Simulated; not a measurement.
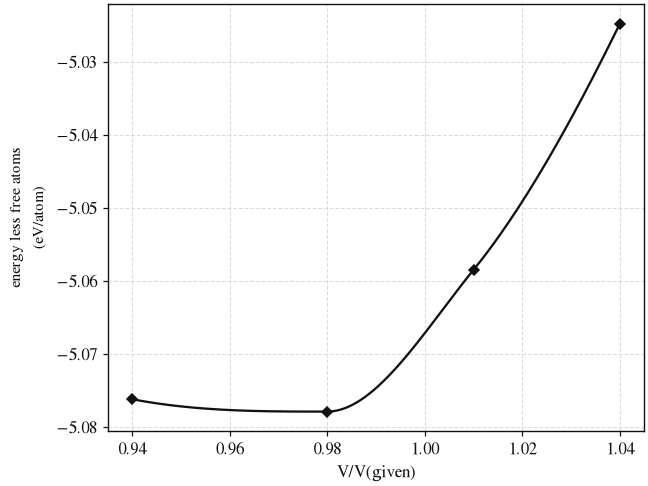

The plot gives the computed energy less free atoms against V/V(given).

Calculation: periodic Kohn-Sham DFT of a crystal at fixed atoms, scaled to the stated factor times the given cell; pressure positive in compression, energy less spherical unpolarised free atoms. Level: LDA.

> For which of these solids was it computed?
A. ZrOs, Pm-3m (No. 221), 17.4 Å³/atom
B. Pd, Fm-3m (No. 225), 14.7 Å³/atom
C. LiF, Fm-3m (No. 225), 8.2 Å³/atom

B, Pd: energy less free atoms from −5.0779 eV/atom to −5.0248 eV/atom. The others give: ZrOs, energy less free atoms from −10.8149 eV/atom to −10.7176 eV/atom, V0 16.79 Å³/atom, B0 235 GPa; LiF, energy less free atoms from −5.2494 eV/atom to −5.2115 eV/atom.

For LiF, limits of the calculation: the volumes run don't bracket the minimum of the energy, so any equilibrium value is extrapolated.

For ZrOs, limits of the calculation: no spin-orbit coupling on heavy atoms.

Timing: 21 timed runs behind this needed 4.3 to 32 s of wall time each (median 14 s), on one thread of Arm Neoverse V2 or Intel Xeon Platinum 8488C (Sapphire Rapids). The hosts were shared, so the times are rough. The program was a development build.
